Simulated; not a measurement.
The structure in question:

```xyz
6
Lattice="5.6257 0.0000 0.0000 0.0000 5.6257 0.0000 0.0000 0.0000 7.0380" Properties=species:S:1:pos:R:3 pbc="T T T"
Rb    0.0000    2.8129    1.7595
Rb    2.8129    0.0000    1.7595
S     0.0000    0.0000    0.0000
Rb    2.8129    0.0000    5.2785
Rb    0.0000    2.8129    5.2785
S     2.8129    2.8129    3.5190
```

**Before looking at a picture, describe the arrangement of atoms.**

Chemical formula Rb2S. The lattice is body-centred tetragonal and the space group I4/mmm (No. 139). Counting shared atoms by their share gives 4 Rb, 2 S, or 6 atoms. Each Rb atom is coordinated by four S in a distorted tetrahedral arrangement at 3.32 Å. The neighbours of S are eight Rb in a distorted cubic arrangement at 3.32 Å. The bonds build a three-dimensional framework.

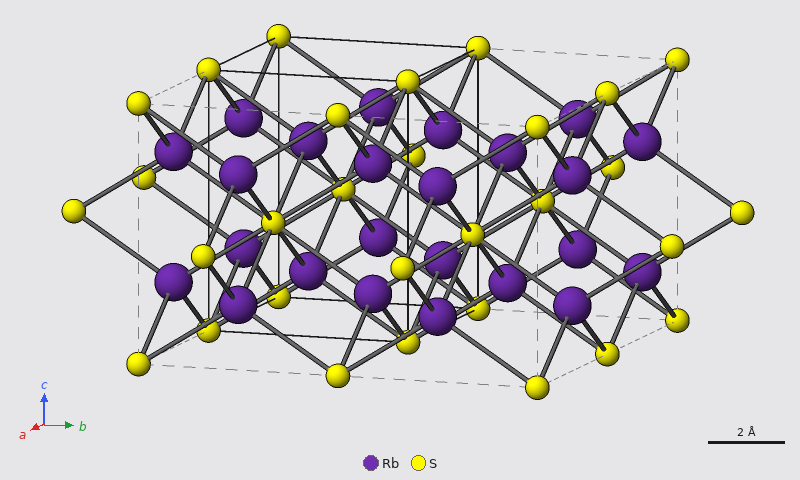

A ball-and-stick rendering, viewed slightly off an axis. Solid lines give the conventional unit cell, repeated here 2×2×1 times. A few atoms beyond the faces are included.

Origin of the cell: a structure as deposited in the Crystallography Open Database. The cell was then strained or its atoms displaced on purpose. It was run through an electronic-structure code as a DFT input.

Time and hardware: the PBEsol single point behind this (3 atoms in its input) needed 4.2 s of wall time on one thread (processor not recorded). Command: `dft run input.yaml --threads 1 --pin off --max-ram 1228MiB --backend cpu --events-out ev --progress --plain --runs-dir out`. The program was a development build.
